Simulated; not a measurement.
**Si$_{8}$HO$_{16}$ (cell with a defect): density, localisation and related maps**

```cif
data_structure
_symmetry_space_group_name_H-M 'P 1'
_symmetry_Int_Tables_number 1
_cell_length_a 7.1083
_cell_length_b 7.1083
_cell_length_c 7.3717
_cell_angle_alpha 90.000
_cell_angle_beta 90.000
_cell_angle_gamma 90.000
_cell_volume 372.47
loop_
_atom_site_label
_atom_site_type_symbol
_atom_site_fract_x
_atom_site_fract_y
_atom_site_fract_z
_atom_site_occupancy
Si1 Si 0.49952 0.50075 0.00189 1
Si2 Si 0.99843 0.50091 0.50108 1
Si3 Si 0.00027 0.00144 0.00188 1
Si4 Si 0.49913 0.00017 0.50109 1
Si5 Si 0.74907 0.25025 0.25149 1
Si6 Si 0.24962 0.25138 0.75102 1
Si7 Si 0.24907 0.75026 0.25147 1
Si8 Si 0.74961 0.75136 0.75197 1
O1 O 0.91929 0.32933 0.37715 1
O2 O 0.42107 0.33084 0.87517 1
O3 O 0.42018 0.82842 0.37693 1
O4 O 0.91985 0.83109 0.87712 1
O5 O 0.82900 0.07973 0.12672 1
O6 O 0.32845 0.08152 0.62487 1
O7 O 0.32800 0.57882 0.12687 1
O8 O 0.82816 0.58025 0.62684 1
O9 O 0.67023 0.42129 0.12675 1
O10 O 0.16964 0.42069 0.62486 1
O11 O 0.17123 0.92219 0.12689 1
O12 O 0.66989 0.92192 0.62683 1
O13 O 0.57774 0.17060 0.37536 1
O14 O 0.07937 0.17254 0.87706 1
O15 O 0.07685 0.67157 0.37520 1
O16 O 0.58064 0.67231 0.87912 1
H1 H 0.25020 0.75043 0.75028 1
```

Spin-polarised.

Method: DFT PBE, scalar-relativistic, plane waves, PAW.

In a PAW calculation such maps are meaningful between the atoms, not at the nuclei.

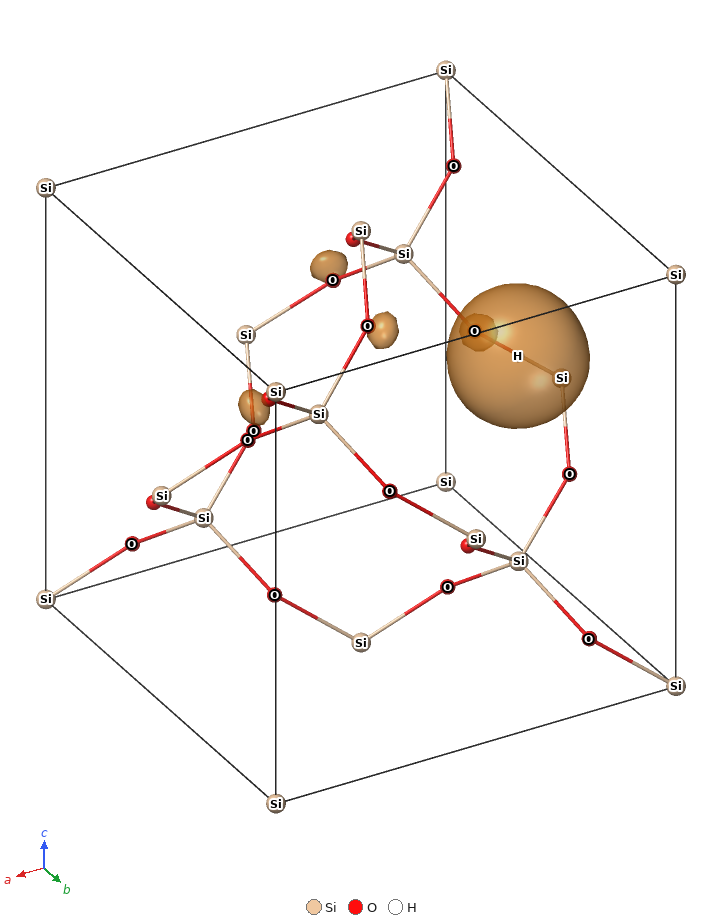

Figure 1. Isosurface of the spin density (up minus down) at +0.03 e/Å³ (orange), seen at an oblique angle. Sticks mark near contacts.

Which atoms carry the moments, and with what signs?

Answer. The largest spin moments sit on H: +0.8 μB in one cell of 25 atoms: a single local moment. The cell of the calculation (25 atoms) carries 1.0 μB of net spin moment.

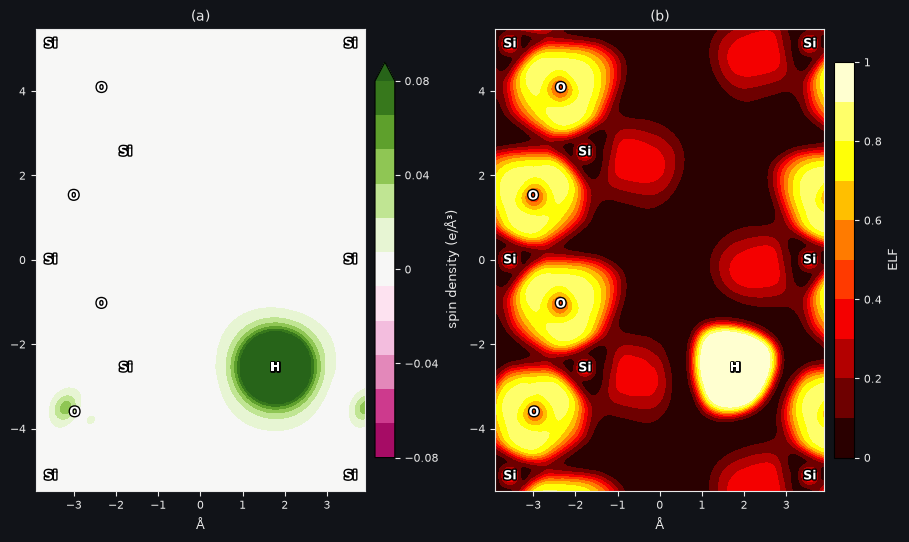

Figure 2. (a) spin density; (b) ELF on the (011) plane of the calculation cell.

What does the map show?

Answer. Atoms in the plane: Si, O and H. Si–O (1.62 Å): the ELF peaks at about 0.85 between the atoms, as expected for a polar covalent bond. The ELF also peaks beside O, away from the bonds: non-bonding electrons, paired or unpaired.

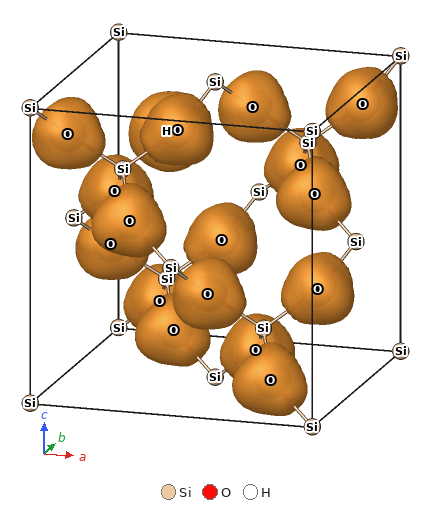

Figure 3. Isosurface of the ELF at 0.75 (orange), seen slightly off an axis. Only the valence region is drawn (cores and ρ < 0.01 e/Å³ removed). Sticks mark near contacts.

What do the ELF domains correspond to?

Answer. The ELF exceeds this value in one region around a hydrogen nucleus and 16 regions on O in which the atom's valence shell and bonds are merged, counted in one cell of 25 atoms. Any copies at cell faces, edges or corners count once. Profiles from the grid: O–H (2.58 Å): the ELF climbs to about 1 towards the hydrogen, as it does in any bond to H.

Metal or insulator at this level of theory?

Answer. It is gapped, with a Kohn–Sham gap of 4.4 eV on the k-point mesh (the band edges may lie off the mesh, which would make the gap smaller).

Run time: the PBE relaxation behind this (25 atoms in its input) needed 44 s of wall time on 8 threads of Arm Neoverse V1, with a peak memory of 1.4 GiB. Command: `dft run input.yaml --threads 8 --pin off --max-ram 16384MiB --backend cpu --events-out ev --progress --plain --runs-dir out`. The host was shared, and the program was a development build.
